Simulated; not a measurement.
System: Al24HBr (slab).

The calculation's input:

```
crystal:
  lattice:
    - [11.4286055361, 0.0, 0.0]
    - [-5.714302768, 9.8974627241, 0.0]
    - [0.0, 0.0, 24.1947086725]
  atoms:
    - { symbol: Al, position: [0.1666666667, 0.0833333333, 0.3306508091] }
    - { symbol: Al, position: [0.1666666667, 0.3333333333, 0.3306508091] }
    - { symbol: Al, position: [0.1666666667, 0.5833333333, 0.3306508091] }
    - { symbol: Al, position: [0.1666666667, 0.8333333333, 0.3306508091] }
    - { symbol: Al, position: [0.4166666667, 0.0833333333, 0.3306508091] }
    - { symbol: Al, position: [0.4166666667, 0.3333333333, 0.3306508091] }
    - { symbol: Al, position: [0.4166666667, 0.5833333333, 0.3306508091] }
    - { symbol: Al, position: [0.4166666667, 0.8333333333, 0.3306508091] }
    - { symbol: Al, position: [0.6666666667, 0.0833333333, 0.3306508091] }
    - { symbol: Al, position: [0.6666666667, 0.3333333333, 0.3306508091] }
    - { symbol: Al, position: [0.6666666667, 0.5833333333, 0.3306508091] }
    - { symbol: Al, position: [0.6666666667, 0.8333333333, 0.3306508091] }
    - { symbol: Al, position: [0.9166666667, 0.0833333333, 0.3306508091] }
    - { symbol: Al, position: [0.9166666667, 0.3333333333, 0.3306508091] }
    - { symbol: Al, position: [0.9166666667, 0.5833333333, 0.3306508091] }
    - { symbol: Al, position: [0.9166666667, 0.8333333333, 0.3306508091] }
    - { symbol: Al, position: [0.3335573773, 0.1669179563, 0.4260929784] }
    - { symbol: Al, position: [0.3333372526, 0.4166627474, 0.4260123456] }
    - { symbol: Al, position: [0.3332238817, 0.6667852084, 0.4260289361] }
    - { symbol: Al, position: [0.3334526329, 0.9165473671, 0.426113529] }
    - { symbol: Al, position: [0.5833192158, 0.1666807842, 0.426163627] }
    - { symbol: Al, position: [0.5830820437, 0.4164426227, 0.4260929784] }
    - { symbol: Al, position: [0.5832997127, 0.6667002873, 0.4260174059] }
    - { symbol: Al, position: [0.5832147916, 0.9167761183, 0.4260289361] }
    - { symbol: Al, position: [0.8332238817, 0.1667852084, 0.4260289361] }
    - { symbol: Al, position: [0.8334526329, 0.4165473671, 0.426113529] }
    - { symbol: Al, position: [0.8335573773, 0.6669179563, 0.4260929784] }
    - { symbol: Al, position: [0.8333372526, 0.9166627474, 0.4260123456] }
    - { symbol: Al, position: [0.0832997127, 0.1667002873, 0.4260174059] }
    - { symbol: Al, position: [0.0832147916, 0.4167761183, 0.4260289361] }
    - { symbol: Al, position: [0.0833192158, 0.6666807842, 0.426163627] }
    - { symbol: Al, position: [0.0830820437, 0.9164426227, 0.4260929784] }
    - { symbol: Al, position: [0.4999272399, 0.2500727601, 0.5218685235] }
    - { symbol: Al, position: [0.4996438105, 0.500098439, 0.5215753303] }
    - { symbol: Al, position: [0.5000355167, 0.7499644833, 0.521433618] }
    - { symbol: Al, position: [0.5003318, -9.10402e-05, 0.5217248399] }
    - { symbol: Al, position: [0.7500910402, 0.2496682, 0.5217248399] }
    - { symbol: Al, position: [0.7499725089, 0.5000274911, 0.5208754712] }
    - { symbol: Al, position: [0.749901561, 0.7503561895, 0.5215753303] }
    - { symbol: Al, position: [0.7499952386, 4.7614e-06, 0.5213888125] }
    - { symbol: Al, position: [3.55167e-05, 0.2499644833, 0.521433618] }
    - { symbol: Al, position: [0.0003318, 0.4999089598, 0.5217248399] }
    - { symbol: Al, position: [-7.27601e-05, 0.7500727601, 0.5218685235] }
    - { symbol: Al, position: [-0.0003561895, 9.8439e-05, 0.5215753303] }
    - { symbol: Al, position: [0.249901561, 0.2503561895, 0.5215753303] }
    - { symbol: Al, position: [0.2499952386, 0.5000047614, 0.5213888125] }
    - { symbol: Al, position: [0.2500910402, 0.7496682, 0.5217248399] }
    - { symbol: Al, position: [0.2499725089, 2.74911e-05, 0.5208754712] }
    - { symbol: Br, position: [0.2506472748, -0.0006472748, 0.685018926] }
    - { symbol: H, position: [0.25074962, -0.00074962, 0.6247332939] }
    - { symbol: Br, position: [0.7506472748, 0.4993527252, 0.685018926] }
    - { symbol: H, position: [0.75074962, 0.49925038, 0.6247332939] }
basis:
  ecutwfc: 420
kpoints:
  mp_grid: { grid: [2, 2, 1] }
hamiltonian:
  xc: pbe
scf:
  occupations: { method: gaussian, width: 0.1 }
output:
  forces: true
  eigenvalues: true
  write_density: true
  volumetric_format: npy
efield:
  axis: 3
  dipole_correction: true
  ramp_width: 0.04
```

Command:

```sh
dft run input.yaml --threads 4 --pin off --max-ram 10240MiB --backend cpu --events-out ev --progress --plain --runs-dir out
```

All numbers below come from DFT PBE, scalar-relativistic, plane waves, PAW.

**What can the converged valence pseudo-density tell about the bonding?**

Br–H (1.46 Å): ρ at the midpoint is about 1.3 e/Å³.
Al–H (2.51 Å): ρ is about 0.13 e/Å³ halfway.

**Does the calculation make it a metal, or give it a gap?**

It has no gap at the Fermi level in this calculation.

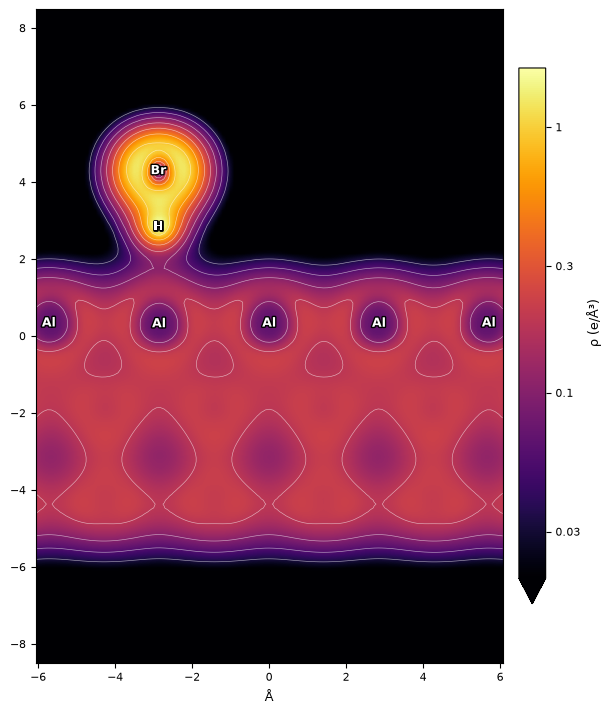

Computed valence pseudo-density on the (100) plane of the calculation cell, a cut from vacuum to vacuum. Atoms just off the plane (Al, 0.8 Å away) can leave unmarked features too.

In a PAW calculation such maps are meaningful between the atoms, not at the nuclei.

Time and hardware: the PBE single point behind this (52 atoms in its input) took 57 s of wall time on 4 threads of Intel Xeon at 2.5 GHz (Skylake/Cascade Lake), with a peak memory of 6.1 GiB. The host was shared with other jobs. The program was a development build.
